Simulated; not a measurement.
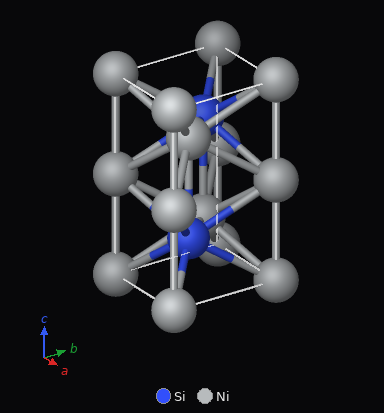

The figure gives a ball-and-stick picture of the atoms, viewed slightly off an axis. The box is the conventional unit cell; atoms on or close to its faces, edges and corners are drawn wherever they repeat. Cell: a = 3.87 Å, b = 3.87 Å, c = 4.92 Å, α = 90.00°, β = 90.00°, γ = 120.00°.

The initial geometry was a structure as deposited in the Crystallography Open Database. Earlier steps of the study, as a rule a relaxation of our own, may have changed the cell and positions, so they can lie some per cent off the listed ones. It was the input of a calculation with the program.

> Explain the picture.

Formula: SiNi₂. Its lattice is primitive hexagonal, its space group P6_3/mmc (No. 194). Its structure type: Ni₂In type. The cell comprises 2 formula units: 2 Si, 4 Ni. The coordination shell of Si holds eleven Ni at about 2.2 to 2.5 Å. Ni takes two kinds of site: 2a with eight Ni and six Si (about 2.5 Å to Ni, 2.5 Å to Si); 2c with six Ni and five Si (about 2.5 Å to Ni, 2.2 to 2.5 Å to Si). The bonds build a three-dimensional framework.

The calculation used DFT PBEsol, scalar-relativistic, plane waves, PAW, with plane waves up to 420 eV, a 12×12×8 sampling of the Brillouin zone, Gaussian smearing of 0.1 eV, no spin polarisation (a spin-restricted run, not always the ground state).

> Metal or not?

A metal: bands cross the Fermi level.

> How charged are the atoms, by the Bader scheme?

Si +0.65 e; Ni -0.58 to -0.07 e.

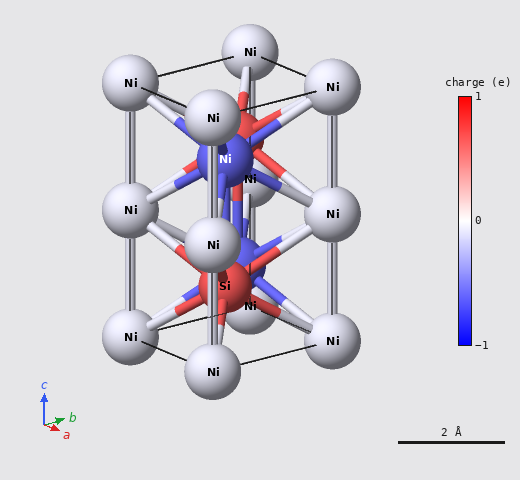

The atoms coloured by those charges. The run's cell of 6 atoms is drawn.

> Is the structure relaxed at this level of theory?

Yes. All forces vanish to within 0.01 eV/Å. The pressure is 0.0 GPa, close to zero.

Time and hardware: a run of the PBEsol single point behind this (6 atoms in its input) took 1.9 min of wall time on one thread of Arm Neoverse V2, with a peak memory of 0.71 GiB. The command was `dft run input.yaml --threads 1 --pin off --max-ram 2560MiB --backend cpu --events-out ev --progress --plain --runs-dir out`. The host was shared with other jobs. The program was a development build.
